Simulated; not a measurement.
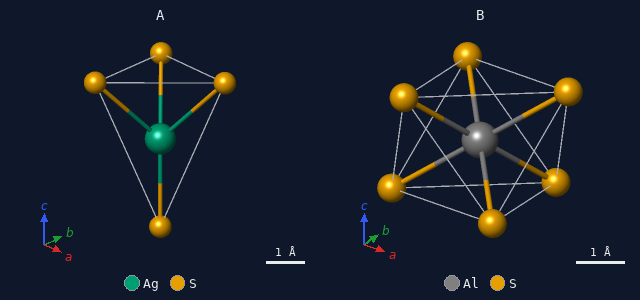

Coordination polyhedra in AlAgS2 (P3m1). Shape measures S are computed against regular polyhedra or, for capped shapes, the nearer of the equal-edge and equal-bond forms. Source: a calculation's input that goes back to an entry of the Crystallography Open Database (an earlier step may have relaxed or displaced it).

**Which coordination does each panel show?**

A. AgS4: a strongly distorted tetrahedron (coordination number 4, S = 5.66; next best see-saw, S = 9.1); mean bond 2.66 Å.
B. AlS6: a slightly distorted octahedron (coordination number 6, S = 0.29; next best trigonal prism, S = 16.5); mean bond 2.39 Å.

The PBE single point behind this (16 atoms in its input) took 3.1 s of wall time on 4 threads (processor not recorded). The program was a development build.
